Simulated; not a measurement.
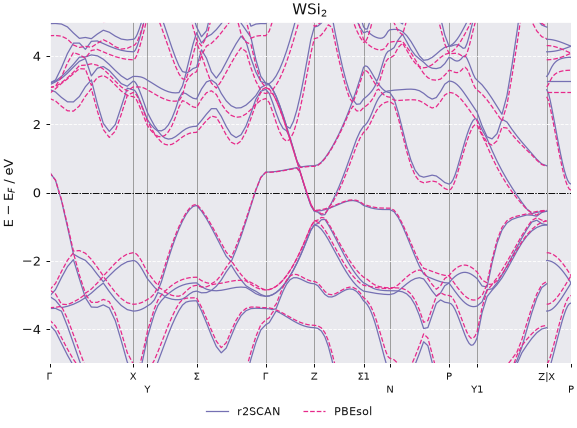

Band structures of WSi₂, space group I4/mmm, 3 atoms in the primitive cell (a = 3.214 Å, c = 7.830 Å (tetragonal axes)), by two methods on the same cell. Each is counted from its own Fermi level.

> What changes from one method to the other?

Both give a metal. Levels within 1 eV of the Fermi level in either run differ by 0.06 eV on average and by 0.18 eV at most (between Y1 and Z). Filled levels 1 to 5 eV under it lie 0.16 eV deeper on average in r2SCAN than in PBEsol.

Settings. r2SCAN: built-in PAW, no spin polarisation, no spin-orbit coupling, 12×12×12 k mesh, 500 eV cutoff, Fermi-Dirac smearing of 0.05 eV. PBEsol: built-in PAW, no spin polarisation, no spin-orbit coupling, 12×12×12 k mesh, 420 eV cutoff, Fermi-Dirac smearing of 0.05 eV.

In reduced coordinates of the cell that was run, X is (0, 0, 0.5), Y is (−0.084, 0.084, 0.5), Σ is (−0.292, 0.292, 0.292), Z is (0.5, 0.5, −0.5), Σ1 is (0.292, 0.708, −0.292), N is (0, 0.5, 0), P is (0.25, 0.25, 0.25) and Y1 is (0.5, 0.5, −0.084). Spin-orbit coupling is left out, which matters for W. The PAW data sets were made with another functional.

Wall time of the runs with 3 atoms in the input: PBEsol band structure, 12 s on one thread of Intel Xeon at 2.3 GHz; r2SCAN band structure, 14 s on 2 threads of Arm Neoverse V2. The times give a sense of scale, and aren't a controlled comparison. The hosts were shared, so the times are rough. The program was a development build.
